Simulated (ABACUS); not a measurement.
**BN: band-structure run**

The run: band-structure run of BN (4 atoms in the cell). Method and program: Kohn-Sham DFT of a periodic cell, LDA, GBRV ultrasoft 1.5 LDA, no spin polarisation (ABACUS 3.10.1).

The structure derives from a Materials Project entry. It belongs to a series of runs on one base structure; here: bands on the converged density.

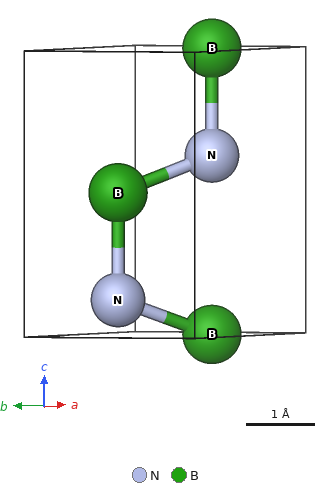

*The structure (ball-and-stick view of the cell of the calculation, seen at an oblique angle).*

### Key numbers

| quantity | value |
| --- | --- |
| outcome | converged |
| space group (tolerance 0.01 Å) | P6₃mc (186) |
| electrons treated | 16 |
| Fermi energy of the self-consistent step | 12.499 eV |
| gap on the band path | 4.97 eV |
| hardware | 4 threads of Intel Xeon (Granite Rapids), 16 GiB of memory available, shared host |
| wall time | 1.2 s (CPU time 4.1 s) |
| peak memory | 0.36 GiB |

### The input
```
INPUT_PARAMETERS
suffix              BN
calculation         nscf
basis_type          pw
pseudo_dir          ./
symmetry            -1
dft_functional      pz
ecutwfc             40.0
pseudo_rcut         10
nspin               1
nbands              18
ks_solver           dav
smearing_method     fd
smearing_sigma      0.00367493
scf_thr             1e-08
scf_nmax            100
mixing_type         broyden
mixing_beta         0.7
ecutrho             320.0
init_chg            file
pw_diag_thr         1e-07
out_band            1
kpar                4
```

### File STRU
```
ATOMIC_SPECIES
N 14.0070 n_lda_v1.2.uspp.F.UPF
B 10.8100 b_lda_v1.4.uspp.F.UPF

LATTICE_CONSTANT
1.8897261246

LATTICE_VECTORS
2.5539396000 0.0000000000 0.0000000000
-1.2769698000 2.2117765733 0.0000000000
0.0000000000 0.0000000000 4.2268550000

ATOMIC_POSITIONS
Direct

N
0.0
2
0.3333333333 0.6666666667 0.1252760000 1 1 1
0.6666666667 0.3333333333 0.6252760000 1 1 1

B
0.0
2
0.3333333333 0.6666666667 0.4997240000 1 1 1
0.6666666667 0.3333333333 0.9997240000 1 1 1
```

### File KPT
```
K_POINTS
12
Line
0.00000000 0.00000000 0.00000000 10 // G
0.50000000 0.00000000 0.00000000 10 // M
0.33333333 0.33333333 0.00000000 10 // K
0.00000000 0.00000000 0.00000000 10 // G
0.00000000 0.00000000 0.50000000 10 // A
0.50000000 0.00000000 0.50000000 10 // L
0.33333333 0.33333333 0.50000000 10 // H
0.00000000 0.00000000 0.50000000 1 // A
0.50000000 0.00000000 0.50000000 10 // L
0.50000000 0.00000000 0.00000000 1 // M
0.33333333 0.33333333 0.00000000 10 // K
0.33333333 0.33333333 0.50000000 1 // H
```

Launch command:
```bash
OMP_NUM_THREADS=1 mpirun -np 4 abacus > log
```

### Output
```
ABACUS v3.10.1

               Atomic-orbital Based Ab-initio Computation at UStc

 ------------------------------------------------------------------------------------

 READING GENERAL INFORMATION
                           global_out_dir = OUT.BN/
                           global_in_card = INPUT
                               pseudo_dir = ./
                              orbital_dir =
                                    DSIZE = 4
                                    GSIZE = 1

 READING UNITCELL INFORMATION
                                    ntype = 2
                  lattice constant (Bohr) = 1.88973
              lattice constant (Angstrom) = 1

 READING ATOM TYPE 1
                               atom label = N
                      L=0, number of zeta = 1
                      L=1, number of zeta = 1
                      L=2, number of zeta = 1
             number of atom for this type = 2

 READING ATOM TYPE 2
                               atom label = B
                      L=0, number of zeta = 1
                      L=1, number of zeta = 1
                      L=2, number of zeta = 1
             number of atom for this type = 2

                        TOTAL ATOM NUMBER = 4
DIRECT COORDINATES
    atom                   x                   y                   z     mag                  vx                  vy                  vz
taud_N1            0.3333333333        0.6666666667        0.1252760000  0.0000        0.0000000000        0.0000000000        0.0000000000
taud_N2            0.6666666667        0.3333333333        0.6252760000  0.0000        0.0000000000        0.0000000000        0.0000000000
taud_B1            0.3333333333        0.6666666667        0.4997240000  0.0000        0.0000000000        0.0000000000        0.0000000000
taud_B2            0.6666666667        0.3333333333        0.9997240000  0.0000        0.0000000000        0.0000000000        0.0000000000

                          Volume (Bohr^3) = 161.126
                             Volume (A^3) = 23.8764

 Lattice vectors: (Cartesian coordinate: in unit of a_0)
             +2.55394                  +0                  +0
             -1.27697            +2.21178                  +0
                   +0                  +0            +4.22685
 Reciprocal vectors: (Cartesian coordinate: in unit of 2 pi/a_0)
            +0.391552           +0.226063                  -0
                   -0           +0.452125                  -0
                   +0                  -0           +0.236583
 The esolver type has been set to : ksdft_pw

                PAO radial cut off (Bohr) = 10

 Read in pseudopotential file is n_lda_v1.2.uspp.F.UPF
                     pseudopotential type = US
          exchange-correlation functional = PZ
                 nonlocal core correction = 1
                        valence electrons = 5
                                     lmax = 1
                           number of zeta = 2
                     number of projectors = 4
                           L of projector = 0
                           L of projector = 0
                           L of projector = 1
                           L of projector = 1
                PAO radial cut off (Bohr) = 10

 Read in pseudopotential file is b_lda_v1.4.uspp.F.UPF
                     pseudopotential type = US
          exchange-correlation functional = PZ
                 nonlocal core correction = 1
                        valence electrons = 3
                                     lmax = 1
                           number of zeta = 2
                     number of projectors = 4
                           L of projector = 0
                           L of projector = 0
                           L of projector = 1
                           L of projector = 1
     initial pseudo atomic orbital number = 16

 SETUP THE ELECTRONS NUMBER
             electron number of element N = 5
       total electron number of element N = 10
             electron number of element B = 3
       total electron number of element B = 6
            AUTOSET number of electrons:  = 16
                           occupied bands = 8
                                   NBANDS = 18
                                   NLOCAL = 36

 SETUP THE PLANE WAVE BASIS
 energy cutoff for charge/potential (unit:Ry) = 160
            fft grid for charge/potential = [ 20, 20, 36 ]
                        fft grid division = [ 1, 1, 1 ]
        big fft grid for charge/potential = [ 27, 27, 45 ]
                                     nbxx = 32805
                                     nrxx = 14400

 SETUP PLANE WAVES FOR CHARGE/POTENTIAL
                    number of plane waves = 5517
                         number of sticks = 253

 PARALLEL PW FOR CHARGE/POTENTIAL
     PROC   COLUMNS(POT)             PW
        1            253           5517
 --------------- sum -------------------
        1            253           5517
                            number of |g| = 325
                                  max |g| = 14.4333
                                  min |g| = 0

 energy cutoff for dense charge/potential (unit:Ry) = 320
      fft grid for dense charge/potential = [ 27, 27, 45 ]
                                     nrxx = 32805

 SETUP PLANE WAVES FOR dense CHARGE/POTENTIAL
                    number of plane waves = 15591
                         number of sticks = 511

 PARALLEL PW FOR dense CHARGE/POTENTIAL
     PROC   COLUMNS(POT)             PW
        1            511          15591
 --------------- sum -------------------
        1            511          15591
                            number of |g| = 812
                                  max |g| = 28.9299
                                  min |g| = 0

----------- Double Check Mixing Parameters Begin ------------
mixing_type: broyden
mixing_beta: 0.7
mixing_gg0: 1
mixing_gg0_min: 0.1
mixing_ndim: 8
----------- Double Check Mixing Parameters End ------------

 SETUP K-POINTS
                                    nspin = 1
                                   nkstot = 93
K-POINTS DIRECT COORDINATES
 KPOINTS    DIRECT_X    DIRECT_Y    DIRECT_Z  WEIGHT
       1  0.00000000  0.00000000  0.00000000  1.0000
       2  0.05000000  0.00000000  0.00000000  1.0000
       3  0.10000000  0.00000000  0.00000000  1.0000
       4  0.15000000  0.00000000  0.00000000  1.0000
       5  0.20000000  0.00000000  0.00000000  1.0000
       6  0.25000000  0.00000000  0.00000000  1.0000
       7  0.30000000  0.00000000  0.00000000  1.0000
       8  0.35000000  0.00000000  0.00000000  1.0000
       9  0.40000000  0.00000000  0.00000000  1.0000
      10  0.45000000  0.00000000  0.00000000  1.0000
      11  0.50000000  0.00000000  0.00000000  1.0000
      12  0.48333333  0.03333333  0.00000000  1.0000
      13  0.46666667  0.06666667  0.00000000  1.0000
      14  0.45000000  0.10000000  0.00000000  1.0000
      15  0.43333333  0.13333333  0.00000000  1.0000
      16  0.41666666  0.16666666  0.00000000  1.0000
      17  0.40000000  0.20000000  0.00000000  1.0000
      18  0.38333333  0.23333333  0.00000000  1.0000
      19  0.36666666  0.26666666  0.00000000  1.0000
      20  0.35000000  0.30000000  0.00000000  1.0000
      21  0.33333333  0.33333333  0.00000000  1.0000
      22  0.30000000  0.30000000  0.00000000  1.0000
      23  0.26666666  0.26666666  0.00000000  1.0000
      24  0.23333333  0.23333333  0.00000000  1.0000
      25  0.20000000  0.20000000  0.00000000  1.0000
      26  0.16666666  0.16666666  0.00000000  1.0000
      27  0.13333333  0.13333333  0.00000000  1.0000
      28  0.10000000  0.10000000  0.00000000  1.0000
      29  0.06666667  0.06666667  0.00000000  1.0000
      30  0.03333333  0.03333333  0.00000000  1.0000
[... 63 further k points ...]

           k-point number in this process = 24
       minimum distributed K point number = 23

[... K-POINTS CARTESIAN COORDINATES: 24 rows ...]

[... K-POINTS DIRECT COORDINATES: 24 rows ...]

 SETUP PLANE WAVES FOR WAVE FUNCTIONS
     energy cutoff for wavefunc (unit:Ry) = 40
              fft grid for wave functions = [ 20, 20, 36 ]
                    number of plane waves = 1039
                         number of sticks = 85

 PARALLEL PW FOR WAVE FUNCTIONS
     PROC   COLUMNS(POT)             PW
        1             85           1039
 --------------- sum -------------------
        1             85           1039

 SETUP NONLOCAL PSEUDOPOTENTIALS IN PLANE WAVE BASIS
 N non-local projectors:
 projector 1 L=0
 projector 2 L=0
 projector 3 L=1
 projector 4 L=1
 B non-local projectors:
 projector 1 L=0
 projector 2 L=0
 projector 3 L=1
 projector 4 L=1
      TOTAL NUMBER OF NONLOCAL PROJECTORS = 32

 Init Non-Local PseudoPotential table :
 Init Non-Local-Pseudopotential done.

                                     npwx = 701

 Make real space PAO into reciprocal space.
       max mesh points in Pseudopotential = 655
     dq(describe PAO in reciprocal space) = 0.01
                                    max q = 763

 number of pseudo atomic orbitals for N is 2
WARNING: norm of atomic wavefunction # 2 of atomic type N is 0.999999, renormalized

 number of pseudo atomic orbitals for B is 2
WARNING: norm of atomic wavefunction # 1 of atomic type B is 0.999999, renormalized
WARNING: norm of atomic wavefunction # 2 of atomic type B is 0.999884, renormalized

 -------------------------------------------
 NONSELF-CONSISTENT
 -------------------------------------------
                                 init_chg = file
 try to read charge from file
 Read in the charge density: OUT.BN//BN-CHARGE-DENSITY.restart

 PW ALGORITHM --------------- ION=   1  ELEC=   1--------------------------------
 k(1/93) Iter steps (avg)=24 threshold=1e-07
 k(2/93) Iter steps (avg)=16 threshold=1e-07
 k(3/93) Iter steps (avg)=18 threshold=1e-07
 k(4/93) Iter steps (avg)=17 threshold=1e-07
 k(5/93) Iter steps (avg)=22 threshold=1e-07
 k(6/93) Iter steps (avg)=16 threshold=1e-07
 k(7/93) Iter steps (avg)=13 threshold=1e-07
 k(8/93) Iter steps (avg)=14 threshold=1e-07
 k(9/93) Iter steps (avg)=12 threshold=1e-07
 k(10/93) Iter steps (avg)=13 threshold=1e-07
 k(11/93) Iter steps (avg)=13 threshold=1e-07
 k(12/93) Iter steps (avg)=14 threshold=1e-07
 k(13/93) Iter steps (avg)=13 threshold=1e-07
 k(14/93) Iter steps (avg)=11 threshold=1e-07
 k(15/93) Iter steps (avg)=14 threshold=1e-07
 k(16/93) Iter steps (avg)=15 threshold=1e-07
 k(17/93) Iter steps (avg)=15 threshold=1e-07
 k(18/93) Iter steps (avg)=14 threshold=1e-07
 k(19/93) Iter steps (avg)=16 threshold=1e-07
 k(20/93) Iter steps (avg)=17 threshold=1e-07
 k(21/93) Iter steps (avg)=16 threshold=1e-07
 k(22/93) Iter steps (avg)=15 threshold=1e-07
 k(23/93) Iter steps (avg)=14 threshold=1e-07
 k(24/93) Iter steps (avg)=10 threshold=1e-07
[... levels at 24 k points of this process ...]

 Density error is 0.00000000000
                          Error Threshold = 1.00000000000e-07
----------------------------------------------------------
     Energy           Rydberg                 eV
----------------------------------------------------------
 E_KohnSham     -53.3635919232       -726.0489159024
 E_KS(sigma->0) -53.3635919232       -726.0489159024
 E_Harris       -53.3635919232       -726.0489159024
 E_band         3.6221205493         49.2814783131
 E_one_elec     8.7722623888         119.3527528388
 E_Hartree      7.2526253857         98.6770307051
 E_xc           -16.9595855264       -230.7469988774
 E_Ewald        -52.4288941713       -713.3317005690
 E_entropy(-TS) -0.0000000000        -0.0000000000
 E_descf        0.0000000000         0.0000000000
 E_exx          0.0000000000         0.0000000000
 E_Fermi        0.9221704162         12.5467721868
----------------------------------------------------------

 charge density convergence is achieved
 final etot is -726.04891590 eV
 EFERMI = 12.546772187 eV

 STATE ENERGY(eV) AND OCCUPATIONS    NSPIN == 1
 1/24 kpoint (Cartesian) = 0.0000 0.0000 0.0000 (701 pws)
       1       -9.21781      0.0215054
       2       -5.05289      0.0215054
       3      0.0546294      0.0215054
       4        8.80407      0.0215054
       5        8.80407      0.0215054
       6        10.6314      0.0215054
       7        10.9110      0.0215054
       8        10.9110      0.0215054
       9        19.1225    1.64710e-59
      10        19.1225    1.64709e-59
      11        19.3427    2.01257e-61
      12        20.4069    1.14928e-70
      13        21.5920    5.84078e-81
      14        22.6137        0.00000
      15        22.6137        0.00000
      16        26.7554        0.00000
      17        32.2379        0.00000
      18        32.2841        0.00000

 2/24 kpoint (Cartesian) = 0.019578 0.011303 0.0000 (697 pws)
       1       -9.16354      0.0215054
       2       -5.01082      0.0215054
       3       0.108315      0.0215054
       4        8.54827      0.0215054
       5        8.69788      0.0215054
       6        10.5757      0.0215054
       7        10.7034      0.0215054
       8        10.8538      0.0215054
       9        19.0069    1.66093e-58
      10        19.2346    1.74805e-60
      11        19.4663    1.70013e-62
      12        20.5786    3.70813e-72
      13        21.7940    1.02751e-82
      14        22.6281        0.00000
      15        22.7733        0.00000
      16        26.6770        0.00000
      17        30.7828        0.00000
      18        32.1222        0.00000

 3/24 kpoint (Cartesian) = 0.039155 0.022606 0.0000 (691 pws)
       1       -9.00130      0.0215054
       2       -4.88651      0.0215054
       3       0.268666      0.0215054
       4        7.84765      0.0215054
       5        8.40983      0.0215054
       6        10.1193      0.0215054
       7        10.4192      0.0215054
       8        10.6859      0.0215054
       9        18.7990    1.06244e-56
      10        19.5449    3.52996e-63
      11        19.6766    2.53209e-64
      12        21.0589    2.49410e-76
      13        22.1960    3.31302e-86
      14        22.8025        0.00000
      15        23.2262        0.00000
      16        26.4377        0.00000
      17        29.4109        0.00000
      18        31.8056        0.00000

 4/24 kpoint (Cartesian) = 0.058733 0.033909 0.0000 (679 pws)
       1       -8.73286      0.0215054
       2       -4.68611      0.0215054
       3       0.533489      0.0215054
       4        6.84972      0.0215054
       5        8.00806      0.0215054
       6        9.27622      0.0215054
       7        10.1521      0.0215054
       8        10.4250      0.0215054
       9        18.5554    1.38712e-54
      10        19.9070    2.52570e-66
      11        19.9797    5.89568e-67
      12        21.5906    6.00866e-81
      13        22.4636    1.57023e-88
      14        23.4217        0.00000
      15        23.9066        0.00000
      16        26.0465        0.00000
      17        28.3584        0.00000
      18        31.5978        0.00000

 5/24 kpoint (Cartesian) = 0.078310 0.045213 0.0000 (683 pws)
       1       -8.36158      0.0215054
       2       -4.42202      0.0215054
       3       0.898540      0.0215054
       4        5.70148      0.0215054
       5        7.56104      0.0215054
       6        8.27787      0.0215054
       7        9.77746      0.0215054
       8        10.1064      0.0215054
       9        18.3033    2.14632e-52
      10        20.0987    5.46255e-68
      11        20.4380    6.16856e-71
      12        21.7526    2.35345e-82
      13        22.9143        0.00000
      14        24.1407        0.00000
      15        24.7316        0.00000
      16        25.7486        0.00000
      17        27.7495        0.00000
      18        31.6701        0.00000

 6/24 kpoint (Cartesian) = 0.097888 0.056516 0.0000 (686 pws)
       1       -7.89311      0.0215054
       2       -4.11686      0.0215054
       3        1.35627      0.0215054
       4        4.52247      0.0215054
       5        7.12166      0.0215054
       6        7.21137      0.0215054
       7        9.29491      0.0215054
       8        9.77087      0.0215054
       9        18.0650    2.52219e-50
      10        20.1154    3.90901e-68
      11        20.8263    2.61554e-74
      12        21.7871    1.18081e-82
      13        23.0936        0.00000
      14        24.7530        0.00000
      15        25.6177        0.00000
      16        26.0623        0.00000
      17        27.4757        0.00000
      18        31.4587        0.00000

[... levels at 18 further k points ...]

 --------------------------------------------
 !FINAL_ETOT_IS -726.0489159024302 eV
 --------------------------------------------

 Output bands in file: OUT.BN/BANDS_1.dat
```

### Standard output
```
ABACUS v3.10.1

               Atomic-orbital Based Ab-initio Computation at UStc

 UNIFORM GRID DIM        : 20 * 20 * 36
 UNIFORM GRID DIM(BIG)   : 27 * 27 * 45
 UNIFORM GRID DIM(DENSE) : 27 * 27 * 45
 ---------------------------------------------------------
 ---------------------------------------------------------
 SPIN    KPOINTS         PROCESSORS  THREADS
 1       93              4           4
 ---------------------------------------------------------
 Use plane wave basis
 ---------------------------------------------------------
 ELEMENT NATOM       XC
 N       2
 B       2
 ---------------------------------------------------------
 Initial plane wave basis and FFT box
 ---------------------------------------------------------
 -------------------------------------------
 NONSELF-CONSISTENT :
 -------------------------------------------
 START CHARGE      : file
 ITER       ETOT/eV          EDIFF/eV         DRHO     TIME/s
 DA1     -7.26048916e+02   0.00000000e+00   0.0000e+00   0.66
```
